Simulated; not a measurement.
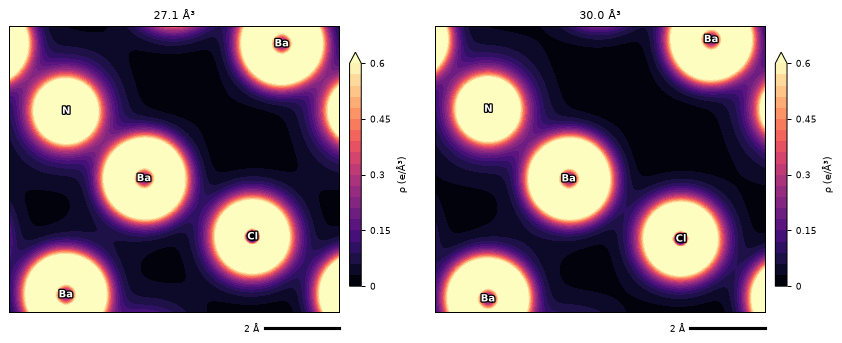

Ba2NCl. The valence pseudo-density of cells scaled evenly to different volumes (given per atom above each panel), on the (101̄) plane of each (indices in the axes of the cell below), at one length scale and on one colour scale.

A structure from a database of computed crystals, not necessarily the ambient phase.

Theory: Kohn-Sham DFT of a periodic cell, PBE, built-in PAW.

In a PAW calculation such maps are meaningful between the atoms, not at the nuclei.

The largest cell:

```
CELL_PARAMETERS angstrom
4.21331 0.00000 0.00000
-2.10665 1.21628 7.79794
2.10665 -3.64883 0.00000
ATOMIC_POSITIONS crystal
Ba 0.76854 0.30563 0.76854
Ba 0.23146 0.69437 0.23146
Cl 0.00000 0.00000 0.00000
N 0.50000 0.50000 0.50000
```

| volume (Å³/atom) | Ba–N contact in the plane (Å) | ρ at its midpoint (e/Å³) | pressure (GPa) | gap on the mesh (eV) | 
| --- | --- | --- | --- | --- |
| 27.14 | 2.773 | 0.248 | 1.7 | 1.00 | 
| 28.84 | 2.830 | ? | ? | ? | 
| 29.97 | 2.866 | 0.209 | −2.4 | 1.19 | 

Estimate the missing row, and compare with the calculation.

Over the known rows ln ρ falls by 1.84 per Å of Ba–N distance (the line through the two), which gives 0.223 e/Å³ at 2.830 Å; the calculation gives 0.224 e/Å³. For the pressure, a straight line in volume between the neighbouring rows gives −0.8 GPa; the calculation gives −1.0. For the gap on the mesh, a straight line in volume between the neighbouring rows gives 1.11 eV; the calculation gives 1.13.

Timing: 3 timed runs behind this (PBE single point; inputs of 4 atoms) took 7.4 to 7.7 s of wall time each, on 2 threads of Intel Xeon at 2.7 GHz. Launch command: `dft run input.yaml --threads 2 --pin off --max-ram 5120MiB --backend cpu --events-out ev --progress --plain --runs-dir out`. The hosts were shared, so the times are rough. The program was a development build.
